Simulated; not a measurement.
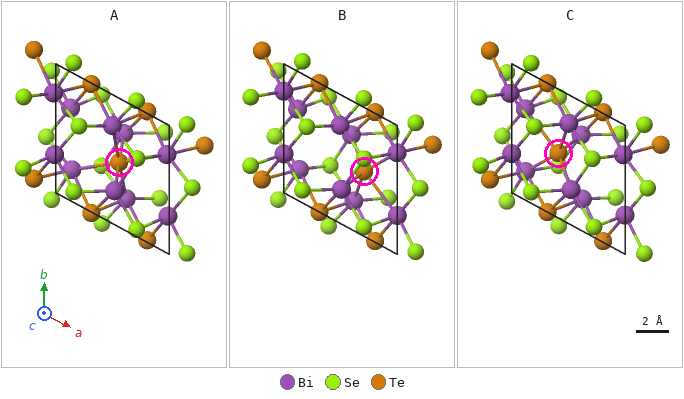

3 geometries from a converged minimum-energy path of a defect cell of composition Bi8Te3Se8 with a Te vacancy (19 atoms in the cell), shuffled. A ball-and-stick model of the simulation cell (origin moved), seen along the c axis. The moving atom is ringed, with any periodic copies. Bonds to atoms that aren't drawn are left out.

The calculation used DFT, PAW plane waves, PBE. Set-up: plane-wave cutoff 420 eV; k-point mesh 2 × 2 × 2; Fermi-Dirac smearing 0.05 eV; 3 movable images; climbing image; force threshold 0.1 eV/Å; iteration limit 40.

**Which of them lies highest in energy?**

A. In order along the path, whose images run from 0 to 4: C (image 1, +0.66 eV), A (image 2, +1.27 eV), B (image 3, +0.66 eV). It is a vacancy jump: a nearby atom moves into the empty site and leaves its own site empty. A Te atom travels furthest, 4.21 Å from end to end, along +a, on a straight line. At the highest image its nearest neighbour (Bi) is 3.07 Å away, against 3.20 Å at the start, and the surrounding atoms stand up to 0.73 Å off the mean of their end positions.

Limits of the set-up: the periodic images lie only 8.4 Å apart, so the values are limited by the cell's size.

Cost: 3.7 min on 4 threads of AMD EPYC 9R45 96-Core Processor (Zen 5), on a shared host, peak memory 4.1 GiB.
